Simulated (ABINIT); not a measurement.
Bethe–Salpeter calculation, with input and output: PbO (part 2 of 2)

The same run, continued: PbO (4 atoms in the cell); Kohn-Sham DFT of a periodic cell, LDA, PseudoDojo NC SR LDA v0.4.1 standard, BSE, no spin polarisation (ABINIT 10.8.3); cutoff 952.4 eV, 4×4×4 k-mesh, fixed occupations. The structure derives from an entry of the Crystallography Open Database.

Geometry of the input (Å; fractional positions):
```
3.9900  0.0000  0.0000
0.0000  3.9900  0.0000
0.0000  0.0000  5.0100
Pb 0.5000  0.0000  0.7600
Pb 0.0000  0.5000  0.2400
O  0.5000  0.5000  0.0000
O  0.0000  0.0000  0.0000
```

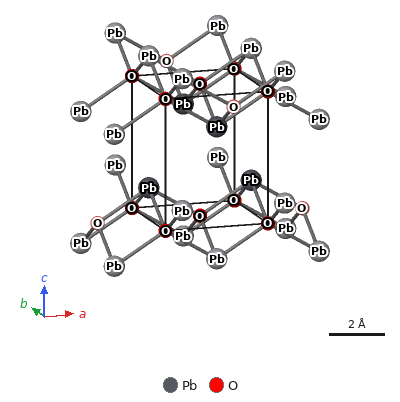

Fig. 1: The structure as given in the input (ball-and-stick view of the cell of the calculation, seen slightly off an axis; neighbours outside the cell are drawn fainter). An atom can appear more than once, as a periodic image.

### The program's output, continued
```
 cartesian forces (hartree/bohr) at end:
    1     -0.00000000000000     0.00000000000000     0.01079619769241
    2     -0.00000000000000     0.00000000000000    -0.01079619769241
    3     -0.00000000000000    -0.00000000000000     0.00000000000000
    4     -0.00000000000000     0.00000000000000     0.00000000000000
 frms,max,avg= 4.4075293E-03 1.0796198E-02   0.000E+00  0.000E+00  0.000E+00 h/b

 cartesian forces (eV/Angstrom) at end:
    1     -0.00000000000000     0.00000000000000     0.55516280660314
    2     -0.00000000000000     0.00000000000000    -0.55516280660314
    3     -0.00000000000000    -0.00000000000000     0.00000000000000
    4     -0.00000000000000     0.00000000000000     0.00000000000000
 frms,max,avg= 2.2664427E-01 5.5516281E-01   0.000E+00  0.000E+00  0.000E+00 e/A
 length scales=  1.889726125908  1.889726125908  1.889726125908 bohr
              =  1.000000000000  1.000000000000  1.000000000000 angstroms
 Fermi (or HOMO) energy (hartree) =   0.12010   Average Vxc (hartree)=  -0.38871
 Eigenvalues (hartree) for nkpt=  18  k points:
 kpt#   1, nband= 20, wtk=  0.01563, kpt=  0.0000  0.0000  0.0000 (reduced coord)
  -0.53901   -0.52118   -0.46267   -0.46267   -0.46035   -0.45944   -0.45646   -0.45429
  -0.45423   -0.45423   -0.45277   -0.39942   -0.14430   -0.12637   -0.03237   -0.03237
   0.06123    0.06422    0.06422    0.12010
 prteigrs : prtvol=0 or 1, do not print more k-points.

--- !EnergyTerms
iteration_state     : {dtset: 1, }
comment             : Components of total free energy in Hartree
kinetic             :  9.11392357434444E+01
hartree             :  4.04310499552713E+01
xc                  : -4.77202788926099E+01
Ewald energy        : -1.13569001533057E+02
psp_core            :  7.49352988589989E+00
local_psp           : -1.17399229297052E+02
non_local_psp       : -3.39093719488209E+01
total_energy        : -1.73534066086924E+02
total_energy_eV     : -4.72210249912689E+03
band_energy         : -1.13137375459715E+01
...

 Cartesian components of stress tensor (hartree/bohr^3)
  sigma(1 1)=  1.32817409E-04  sigma(3 2)=  0.00000000E+00
  sigma(2 2)=  1.32817409E-04  sigma(3 1)=  0.00000000E+00
  sigma(3 3)=  1.34615875E-04  sigma(2 1)=  0.00000000E+00

-Cartesian components of stress tensor (GPa)         [Pressure= -3.9253E+00 GPa]
- sigma(1 1)=  3.90762308E+00  sigma(3 2)=  0.00000000E+00
- sigma(2 2)=  3.90762308E+00  sigma(3 1)=  0.00000000E+00
- sigma(3 3)=  3.96053579E+00  sigma(2 1)=  0.00000000E+00

================================================================================
== DATASET  2 ==================================================================

--- !DatasetInfo
iteration_state: {dtset: 2, }
dimensions: {natom: 4, nkpt: 64, mband: 30, nsppol: 1, nspinor: 1, nspden: 1, mpw: 5347, }
cutoff_energies: {ecut:  35.0, pawecutdg:  -1.0, }
electrons: {nelect:   4.00000000E+01, charge:   0.00000000E+00, occopt:   1.00000000E+00, tsmear:   1.00000000E-02, }
meta: {optdriver: 0, ionmov: 0, optcell: 0, iscf: -2, paral_kgb: 0, }
...

 mkfilename : getden/=0, take file _DEN from output of DATASET   1.

 Exchange-correlation functional for the present dataset will be:
  LDA: Perdew-Wang 92 LSD fit to Ceperley-Alder data - ixc=7
  J.P.Perdew and Y.Wang, PRB 45, 13244 (1992)

 Real(R)+Recip(G) space primitive vectors, cartesian coordinates (Bohr,Bohr^-1):
 R(1)=  7.5400072  0.0000000  0.0000000  G(1)=  0.1326259  0.0000000  0.0000000
 R(2)=  0.0000000  7.5400072  0.0000000  G(2)=  0.0000000  0.1326259  0.0000000
 R(3)=  0.0000000  0.0000000  9.4675279  G(3)=  0.0000000  0.0000000  0.1056242
 Unit cell volume ucvol=  5.3824514E+02 bohr^3
 Angles (23,13,12)=  9.00000000E+01  9.00000000E+01  9.00000000E+01 degrees

 getcut: wavevector=  0.0000  0.0000  0.0000  ngfft=  45  45  54
         ecut(hartree)=     35.000   => boxcut(ratio)=   2.14170
--------------------------------------------------------------------------------

================================================================================
 Non-SCF case, kpt    1 (  0.02750  0.05250  0.07750), residuals and eigenvalues=
  6.94E-13  5.59E-13  1.84E-13  9.14E-13  8.98E-13  2.55E-13  2.85E-13  7.09E-13
  7.67E-13  9.66E-13  8.88E-13  3.49E-13  3.02E-13  7.17E-13  3.33E-13  3.33E-13
  2.42E-13  3.30E-13  5.41E-13  2.30E-13  1.83E-13  6.56E-13  3.81E-13  5.16E-13
  8.31E-13  9.65E-13  3.20E-13  3.61E-13  2.94E-12  2.62E-05
 -5.3868E-01 -5.2122E-01 -4.6256E-01 -4.6246E-01 -4.6017E-01 -4.5945E-01
 -4.5645E-01 -4.5468E-01 -4.5434E-01 -4.5369E-01 -4.5286E-01 -3.9974E-01
 -1.5413E-01 -1.1576E-01 -3.2156E-02 -3.0695E-02  5.7691E-02  6.1396E-02
  6.5998E-02  1.1936E-01  2.0831E-01  3.0225E-01  3.1188E-01  3.2981E-01
  3.6326E-01  3.6840E-01  3.9489E-01  4.2557E-01  5.0761E-01  6.1989E-01
 prteigrs : prtvol=0 or 1, do not print more k-points.

--- !ResultsGS
iteration_state: {dtset: 2, }
comment   : Summary of ground state results
lattice_vectors:
- [  7.5400072,   0.0000000,   0.0000000, ]
- [  0.0000000,   7.5400072,   0.0000000, ]
- [  0.0000000,   0.0000000,   9.4675279, ]
lattice_lengths: [   7.54001,    7.54001,    9.46753, ]
lattice_angles: [ 90.000,  90.000,  90.000, ] # degrees, (23, 13, 12)
lattice_volume:   5.3824514E+02
convergence: {deltae:  0.000E+00, res2:  0.000E+00, residm:  9.998E-13, diffor:  0.000E+00, }
etotal    :  -1.73534066E+02
entropy   :   0.00000000E+00
fermie    :   1.20100823E-01
cartesian_stress_tensor: null
pressure_GPa: null
xred      :
- [  5.0000E-01,   0.0000E+00,   7.6000E-01, Pb]
- [  0.0000E+00,   5.0000E-01,   2.4000E-01, Pb]
- [  5.0000E-01,   5.0000E-01,   0.0000E+00,  O]
- [  0.0000E+00,   0.0000E+00,   0.0000E+00,  O]
cartesian_forces: null
force_length_stats: {min: null, max: null, mean: null, }
...

 Integrated electronic density in atomic spheres:
 ------------------------------------------------
 Atom  Sphere_radius  Integrated_density
    1        2.00000         10.04094913
    2        2.00000         10.04094913
    3        2.00000          6.08965473
    4        2.00000          6.07743962
================================================================================

 ----iterations are completed or convergence reached----

 Mean square residual over all n,k,spin=   50.168E-14; max=  99.982E-14
 reduced coordinates (array xred) for    4 atoms
       0.500000000000      0.000000000000      0.760000000000
       0.000000000000      0.500000000000      0.240000000000
       0.500000000000      0.500000000000      0.000000000000
       0.000000000000      0.000000000000      0.000000000000

 cartesian coordinates (angstrom) at end:
    1      1.99500000000000     0.00000000000000     3.80760000000000
    2      0.00000000000000     1.99500000000000     1.20240000000000
    3      1.99500000000000     1.99500000000000     0.00000000000000
    4      0.00000000000000     0.00000000000000     0.00000000000000
 length scales=  1.889726125908  1.889726125908  1.889726125908 bohr
              =  1.000000000000  1.000000000000  1.000000000000 angstroms
 Eigenvalues (hartree) for nkpt=  64  k points:
 kpt#   1, nband= 30, wtk=  0.01563, kpt=  0.0275  0.0525  0.0775 (reduced coord)
  -0.53868   -0.52122   -0.46256   -0.46246   -0.46017   -0.45945   -0.45645   -0.45468
  -0.45434   -0.45369   -0.45286   -0.39974   -0.15413   -0.11576   -0.03216   -0.03070
   0.05769    0.06140    0.06600    0.11936    0.20831    0.30225    0.31188    0.32981
   0.36326    0.36840    0.39489    0.42557    0.50761    0.61989
 prteigrs : prtvol=0 or 1, do not print more k-points.

================================================================================
== DATASET  3 ==================================================================

--- !DatasetInfo
iteration_state: {dtset: 3, }
dimensions: {natom: 4, nkpt: 64, mband: 24, nsppol: 1, nspinor: 1, nspden: 1, mpw: 3232, }
cutoff_energies: {ecut:  25.0, pawecutdg:  -1.0, }
electrons: {nelect:   4.00000000E+01, charge:   0.00000000E+00, occopt:   1.00000000E+00, tsmear:   1.00000000E-02, }
meta: {optdriver: 99, bs_calctype: 1, bs_algorithm: 1, }
...

 mkfilename : getwfk/=0, take file _WFK from output of DATASET   2.

 mkfilename : getden/=0, take file _DEN from output of DATASET   1.

 Exchange-correlation functional for the present dataset will be:
  LDA: Perdew-Wang 92 LSD fit to Ceperley-Alder data - ixc=7
  J.P.Perdew and Y.Wang, PRB 45, 13244 (1992)

 Exciton: Calculation of dielectric properties by solving the Bethe-Salpeter equation
 in frequency domain and reciprocal space on a transitions basis set.
 Based on a program developed by L. Reining, V. Olevano, F. Sottile,
 S. Albrecht, and G. Onida. Incorporated in ABINIT by M. Giantomassi.

 Real(R)+Recip(G) space primitive vectors, cartesian coordinates (Bohr,Bohr^-1):
 R(1)=  7.5400072  0.0000000  0.0000000  G(1)=  0.1326259  0.0000000  0.0000000
 R(2)=  0.0000000  7.5400072  0.0000000  G(2)=  0.0000000  0.1326259  0.0000000
 R(3)=  0.0000000  0.0000000  9.4675279  G(3)=  0.0000000  0.0000000  0.1056242
 Unit cell volume ucvol=  5.3824514E+02 bohr^3
 Angles (23,13,12)=  9.00000000E+01  9.00000000E+01  9.00000000E+01 degrees

--- Pseudopotential description ------------------------------------------------
- pspini: atom type   1  psp file is ./Pb.upf
  82.00000  14.00000  180309                  znucl, zion, pspdat
12 -1012 2 -1 1638                            pspcod,pspxc,lmax,lloc,mmax
     nproj     2     2     2

- pspini: atom type   2  psp file is ./O.upf
   8.00000   6.00000  201201                  znucl, zion, pspdat
12 -1012 2 -1 926                             pspcod,pspxc,lmax,lloc,mmax
     nproj     2     2     1

--------------------------------------------------------------------------------

 ==== K-mesh for the wavefunctions ====
 Number of points in the irreducible wedge :    64
 Reduced coordinates and weights :

     1)     2.75000000E-02  5.25000000E-02  7.75000000E-02       0.01563
     2)     2.77500000E-01  5.25000000E-02  7.75000000E-02       0.01563
     3)    -4.72500000E-01  5.25000000E-02  7.75000000E-02       0.01563
     4)    -2.22500000E-01  5.25000000E-02  7.75000000E-02       0.01563
   [... 60 further points ...]

 Together with 16 symmetry operations and time-reversal symmetry
 yields    64 points in the full Brillouin Zone.

 ==== Q-mesh for the screening function ====
 Number of points in the irreducible wedge :    18
 Reduced coordinates and weights :

     1)     0.00000000E+00  0.00000000E+00  0.00000000E+00       0.01563
     2)     2.50000000E-01  0.00000000E+00  0.00000000E+00       0.06250
     3)     5.00000000E-01  0.00000000E+00  0.00000000E+00       0.03125
     4)     2.50000000E-01  2.50000000E-01  0.00000000E+00       0.06250
   [... 14 further points ...]

 Together with 16 symmetry operations and time-reversal symmetry
 yields    64 points in the full Brillouin Zone.

 vcoul_init : cutoff-mode = AUXILIARY_FUNCTION
 q-points for optical limit:   1
     1)      0.000010    0.000020    0.000030
 setmesh: FFT mesh size selected  =    30x   30x   36
          total number of points  =        32400

 ==== Fundamental parameters for the solution of the Bethe-Salpeter equation: ====
 Algorithm: Direct diagonalization.
 Dimension of the v, W matrices,  npweps  = 285
 Cutoff for the wavefunctions,    npwwfn  = 3213
 Number of k-points in the IBZ,   nkibz   = 64
 Highest empty band included,     nband   = 24
 === Spin UP ===
 Number of resonant transitions          768
 Lowest occupied state                   18
 Highest occupied state                  20
 Lowest unoccupied state                 21
 Highest unoccupied state                24
 Minimum frequency [eV]           Emin    =   0.00
 Maximum frequency [eV]           Emax    =  11.00
 Frequency step [eV]              dE      =   0.05
 Lorentzian broadening [eV]       eta     =   0.20
 RPA L0 with KS energies and KS wavefunctions
 Scissors operator energy [eV] =          0.50
 Local fields effects (v term) included
 Excitonic effects (W term) included
 Full W_GG' included
 W is approximated with the model dielectric function
 Resonant-only calculation (Hermitian case)

 Calculating epsilon_Macro(q-->0,w), along the following directions:
 q = (  1.200029  0.000000  0.000000) [r.l.u.]
 q = (  0.000000  1.200029  0.000000) [r.l.u.]
 q = (  0.000000  0.000000  1.506804) [r.l.u.]
 q = (  1.200029  0.000000  0.000000) [r.l.u.]
 q = (  0.000000  1.200029  0.000000) [r.l.u.]
 q = (  0.000000  0.000000  1.506804) [r.l.u.]
 Number of electrons calculated from density =   39.9980; Expected =   40.0000
 average of density, n =  0.074312
 r_s =    1.4755
 omega_plasma =   26.2957 [eV]

 Direct diagonalization of the resonant excitonic Hamiltonian, Matrix size= 768
 Excitonic eigenvalues in eV up to n=   32
   2.37623   2.39271   2.45814   2.47677   2.51133   2.58923   2.70884   2.71049
   2.71106   2.78407   2.78503   2.94762   3.09489   3.12132   3.22739   3.24182
   3.26188   3.27501   3.29196   3.30669   3.32368   3.33568   3.35484   3.41232
   3.41926   3.44567   3.48047   3.49474   3.51913   3.52612   3.52931   3.53214

 First excitonic eigenvalue=    2.38 [eV]
 Last  excitonic eigenvalue=    9.44 [eV]

 GW  direct gap       2.72  0.00 [eV]
 EXC direct gap       2.38  0.00 [eV]
 EXC binding energy   0.35  0.00 [eV]

 Excitonic eigenvalues up to the GW energy gap [eV]
  1 (  2.38  0.00)
  2 (  2.39  0.00)
  3 (  2.46  0.00)
  4 (  2.48  0.00)
  5 (  2.51  0.00)
  6 (  2.59  0.00)
  7 (  2.71  0.00)
  8 (  2.71  0.00)
  9 (  2.71  0.00)

 Macroscopic dielectric function:
 omega [eV] <KS_RPA_nlf>  <GW_RPA_nlf>  <BSE>
   0.0000   5.2155   0.0000   4.7456   0.0000   5.3881   0.0000
   0.0500   5.2162   0.0058   4.7461   0.0039   5.3889   0.0063
   0.1000   5.2184   0.0116   4.7476   0.0078   5.3913   0.0127
   0.1500   5.2219   0.0174   4.7500   0.0117   5.3952   0.0191
   0.2000   5.2270   0.0233   4.7534   0.0156   5.4007   0.0256
   0.2500   5.2334   0.0292   4.7577   0.0196   5.4078   0.0321
   0.3000   5.2414   0.0353   4.7631   0.0236   5.4165   0.0387
   0.3500   5.2508   0.0414   4.7694   0.0277   5.4269   0.0454
   0.4000   5.2618   0.0476   4.7768   0.0318   5.4389   0.0522
   0.4500   5.2743   0.0540   4.7851   0.0359   5.4526   0.0592

 Writing KS-RPA macroscopic dielectric function without local fields to file: runo_DS3_RPA_NLF_MDF
 Writing GW-RPA macroscopic dielectric function without local fields to file: runo_DS3_GW_NLF_MDF
 Writing EXC Macroscopic dielectric function to file: runo_DS3_EXC_MDF

== END DATASET(S) ==============================================================
================================================================================

 -outvars: echo values of variables after computation  --------
            acell      1.8897261259E+00  1.8897261259E+00  1.8897261259E+00 Bohr
           etotal1    -1.7353406609E+02
           etotal3     0.0000000000E+00
            fcart1    -0.0000000000E+00  3.8416390638E-32  1.0796197692E-02
                      -0.0000000000E+00  3.8416390638E-32 -1.0796197692E-02
                      -0.0000000000E+00 -1.1524917191E-31  4.3368086899E-19
                      -0.0000000000E+00  3.8416390638E-32  4.3368086899E-19
            fcart3     0.0000000000E+00  0.0000000000E+00  0.0000000000E+00
                       0.0000000000E+00  0.0000000000E+00  0.0000000000E+00
                       0.0000000000E+00  0.0000000000E+00  0.0000000000E+00
                       0.0000000000E+00  0.0000000000E+00  0.0000000000E+00
            rprim      3.9900000000E+00  0.0000000000E+00  0.0000000000E+00
                       0.0000000000E+00  3.9900000000E+00  0.0000000000E+00
                       0.0000000000E+00  0.0000000000E+00  5.0100000000E+00
           strten1     1.3281740907E-04  1.3281740907E-04  1.3461587535E-04
                       0.0000000000E+00  0.0000000000E+00  0.0000000000E+00
           strten3     0.0000000000E+00  0.0000000000E+00  0.0000000000E+00
                       0.0000000000E+00  0.0000000000E+00  0.0000000000E+00
           xangst      1.9950000000E+00  0.0000000000E+00  3.8076000000E+00
                       0.0000000000E+00  1.9950000000E+00  1.2024000000E+00
                       1.9950000000E+00  1.9950000000E+00  0.0000000000E+00
                       0.0000000000E+00  0.0000000000E+00  0.0000000000E+00
             xred      5.0000000000E-01  0.0000000000E+00  7.6000000000E-01
                       0.0000000000E+00  5.0000000000E-01  2.4000000000E-01
                       5.0000000000E-01  5.0000000000E-01  0.0000000000E+00
                       0.0000000000E+00  0.0000000000E+00  0.0000000000E+00
 Calculation completed.
```

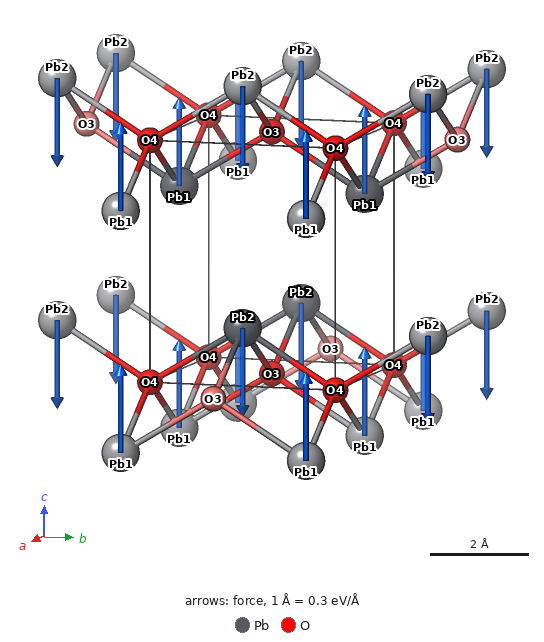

Fig. 2: Forces on the atoms as blue arrows (ball-and-stick view of the cell of the calculation, seen slightly off an axis; neighbours outside the cell are drawn fainter; atoms are numbered from 1 in the order of the input). The largest act on Pb1, Pb2 (0.56 eV/Å). The geometry is not a stationary point of this energy.

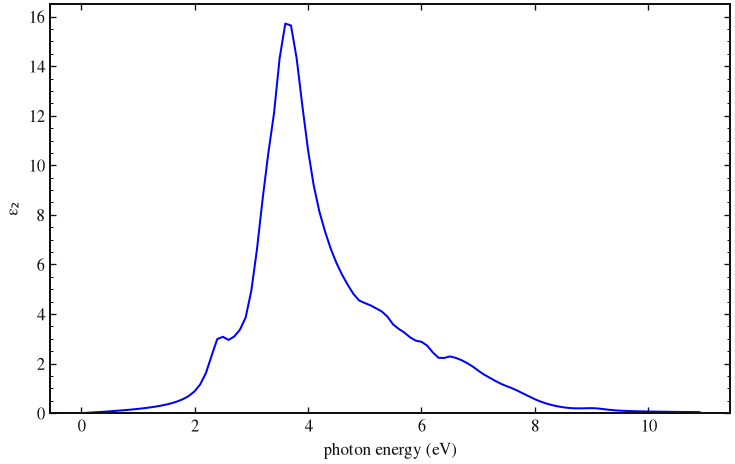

Fig. 3: Imaginary part of the dielectric function (first component that the program prints). The highest peak, 15.7, lies at 3.60 eV.

### Summary

| quantity | value |
| --- | --- |
| outcome | converged |
| space group (tolerance 0.01 Å) | P4/nmm (129) |
| electrons treated | 40 |
| free energy | −4722.1025 eV |
| Fermi energy | 3.268 eV |
| pressure | −3.93 GPa |
| largest force (length of the vector) | 0.555 eV/Å |

Further notes kept with the run: Wrong value for nkref: nkref= 64 nkbz= 1024 nkbzmx =2048; Hacking the rottb tables!. Points of doubt noted for this run: cutoff too low for stress; k mesh coarse for spectra. Spin–orbit coupling is left out, which matters for Pb.

Hardware: one thread of Arm Neoverse V2. The host was shared with other jobs.
